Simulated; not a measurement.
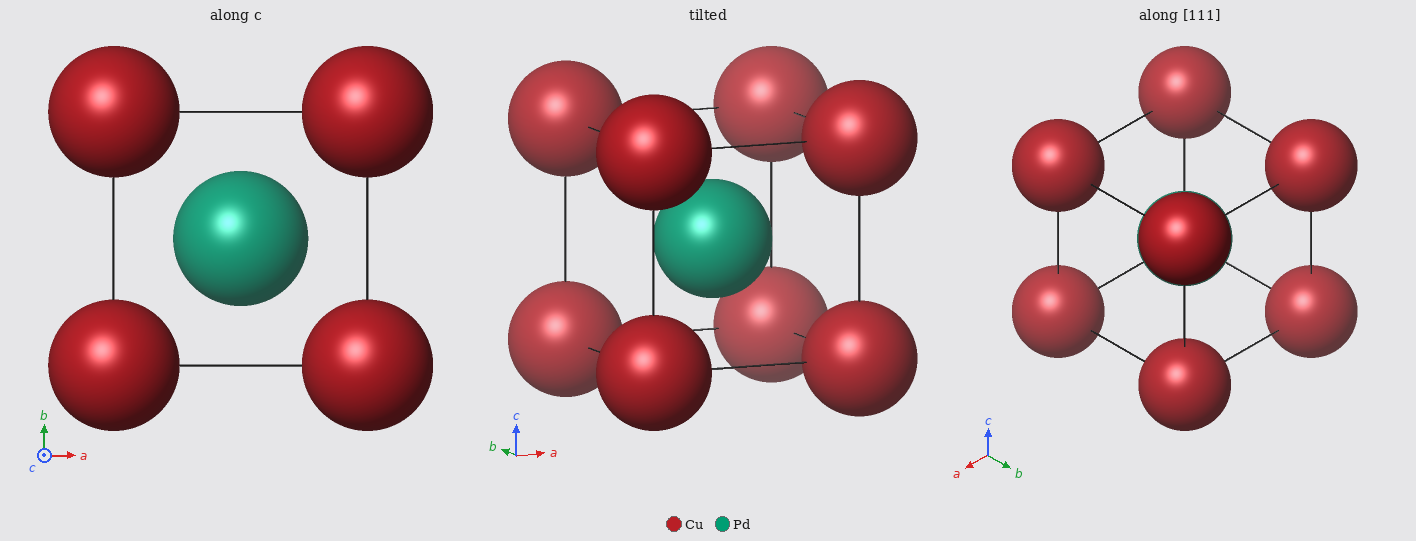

A spheres-only rendering, viewed along the c axis, slightly off an axis and along [111]. One conventional unit cell is framed, with atoms on its boundary repeated.

Question: What is the chemical formula?

Answer: CuPd. The cell holds 1 Cu, 1 Pd, counting shared atoms by their share.

Question: Which of the Bravais lattices applies?

Answer: Primitive cubic.

Question: State the space group and its number.

Answer: Pm-3m (No. 221), with Cu on 1a and Pd on 1b.

Question: Give the prototype.

Answer: Caesium chloride (CsCl, B2) type.

Provenance: a structure as deposited in the Crystallography Open Database. It was relaxed with DFT PBEsol, scalar-relativistic, plane waves, PAW under a constraint or pressure on the cell, so some stress remains.

At this level of theory the run's own cell isn't at rest (compressed, at 20 GPa), so its distances can differ from those at equilibrium, the more so the softer the solid.

The run behind this (2 atoms in its input) took 9.4 s (wall time) on one thread of Arm Neoverse V2, with a peak memory of 0.35 GiB. Command: `dft run input.yaml --threads 1 --pin off --max-ram 2560MiB --backend cpu --events-out ev --progress --plain --runs-dir out`. The host was shared, and the program was a development build.
